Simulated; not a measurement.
```yaml
crystal:
  lattice:
    - [7.39100, 0.00000, 0.00000]
    - [0.00000, 7.39100, 0.00000]
    - [0.00000, 0.00000, 7.39100]
  atoms:
    - { symbol: K, position: [0.25000, 0.25000, 0.25000] }
    - { symbol: K, position: [0.75000, 0.75000, 0.25000] }
    - { symbol: K, position: [0.75000, 0.25000, 0.75000] }
    - { symbol: K, position: [0.25000, 0.75000, 0.75000] }
    - { symbol: K, position: [0.75000, 0.25000, 0.25000] }
    - { symbol: K, position: [0.25000, 0.75000, 0.25000] }
    - { symbol: K, position: [0.25000, 0.25000, 0.75000] }
    - { symbol: K, position: [0.75000, 0.75000, 0.75000] }
    - { symbol: S, position: [0.00000, 0.00000, 0.00000] }
    - { symbol: S, position: [0.50000, 0.50000, 0.00000] }
    - { symbol: S, position: [0.50000, 0.00000, 0.50000] }
    - { symbol: S, position: [0.00000, 0.50000, 0.50000] }
```

Space group Fm-3m.

All numbers below come from DFT PBE, scalar-relativistic, plane waves, PAW.

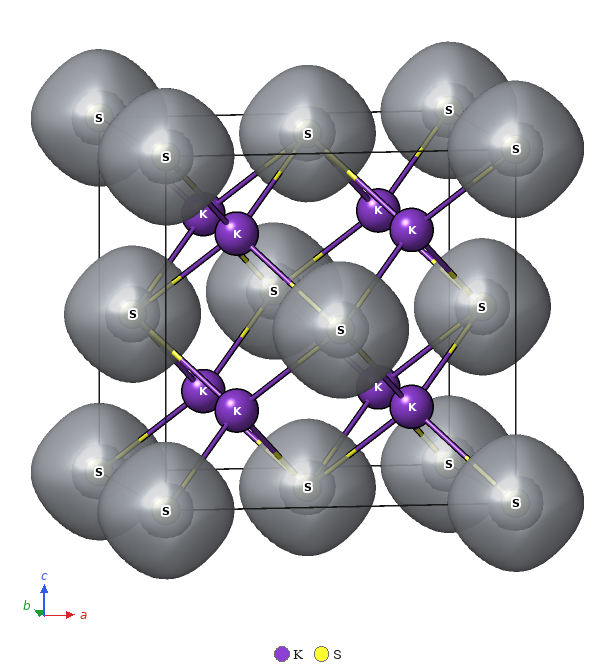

K2S. Isosurface of the ELF at 0.75 (grey), seen slightly off an axis. Core shells and regions of very low density are left out. Sticks mark near contacts.

> Identify the bonds, lone pairs and shells in this picture.

At this value the surface marks out four regions wrapped around S (the valence shell of each), counted in one cell of 12 atoms. Any copies at cell faces, edges or corners count once.

Values along some short contacts:
K–S (3.20 Å): the ELF peaks at about 0.85 in the valence shell of S, 0.9 Å from its nucleus, and drops to about 0.05 between the two atoms (a closed-shell, largely ionic contact).

Timing: the PBE single point behind this (3 atoms in its input) took 1.6 s (wall time) on one thread of Intel Xeon Platinum 8375C (Ice Lake), with a peak memory of 0.4 GiB. The command was `dft run input.yaml --threads 1 --pin off --max-ram 2560MiB --backend cpu --events-out ev --progress --plain --runs-dir out`. The host was shared, and the program was a development build.
